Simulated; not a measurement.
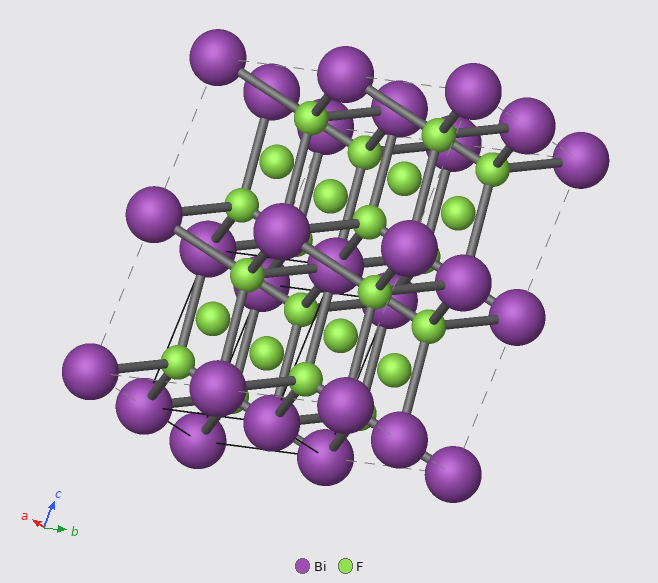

Ball-and-stick representation of a periodic structure, projected from a general direction. The drawing covers 2×2×2 cells, and the solid lines enclose one simulation cell.

The input file of the run:
```yaml
crystal:
  lattice:
    - [0.0, 2.89265, 2.89265]
    - [2.89265, 0.0, 2.89265]
    - [2.89265, 2.89265, 0.0]
  atoms:
    - { symbol: Bi, position: [0.0, 0.0, 0.0] }
    - { symbol: F, position: [0.5, 0.5, 0.5] }
    - { symbol: F, position: [0.261473908, 0.2500276563, 0.2489525176] }
    - { symbol: F, position: [0.75, 0.75, 0.75] }
basis:
  ecutwfc: 420
kpoints:
  mp_grid: { grid: [8, 8, 8] }
hamiltonian:
  xc: pbesol
scf:
  occupations: { method: gaussian, width: 0.02 }
output:
  forces: true
  stress: true
  eigenvalues: true
```
Run as:
```sh
dft run input.yaml --threads 1 --pin off --max-ram 1331MiB --backend cpu --events-out ev --progress --plain --runs-dir out
```

Theory: DFT PBEsol, scalar-relativistic, plane waves, PAW. Numerical settings: E_cut = 420 eV, an 8×8×8 grid in reciprocal space, Gaussian smearing of 0.02 eV, no spin polarisation.

Classify it as metallic or gapped, with the value.

An insulator at this level, with a gap of 3.92 eV on the k-mesh (the true edges may lie between mesh points, so the gap can be somewhat smaller).

How far is the cell from zero pressure?

The computed pressure is -6.0 GPa (stretched: it would shrink).

The starting point was a measured structure from the Crystallography Open Database. The cell was then strained or its atoms displaced on purpose. The program was used for an electronic-structure calculation on it.

At this level of theory the cell isn't at rest (stretched, at -6 GPa), so its distances can differ from those at equilibrium, the more so the softer the solid.

The PBEsol single point behind this (4 atoms in its input) needed 31 s of wall time on one thread (processor not recorded). The program was a development build.
